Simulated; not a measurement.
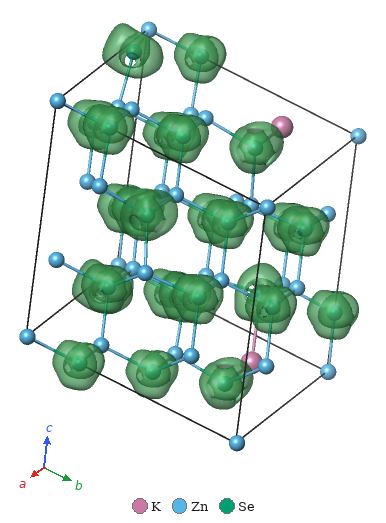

*KZn15Se16 (cell charge −1, with a compensating background) (cell with a defect). Isosurface of the electron localisation function at 0.75 (green), seen slightly off an axis. Only the valence region is drawn (cores and ρ < 0.01 e/Å³ removed). Sticks mark near contacts.*

Theory: DFT PBEsol, scalar-relativistic, plane waves, PAW.

In a PAW calculation such maps are meaningful between the atoms, not at the nuclei.

> Describe the localisation domains.

At this value the surface marks out 16 regions wrapped around Se (the valence shell of each), counted in one cell of 32 atoms. Regions shared between cells count once. Along the contacts the grid gives the following. Zn–Se (2.38 Å): the ELF is about 0.55 at the midpoint. K–Se (2.87 Å): the ELF is about 0.25 at the midpoint: a largely ionic contact.

> Does the calculation make it a metal, or give it a gap?

It is gapped, with a Kohn–Sham gap of 2.7 eV at the computed k-points, an upper bound to the gap of this method.

Time and hardware: the PBEsol relaxation behind this (32 atoms in its input) took 41 s of wall time on 8 threads of Arm Neoverse V1, with a peak memory of 2.2 GiB. The host was shared with other jobs. The program was a development build.
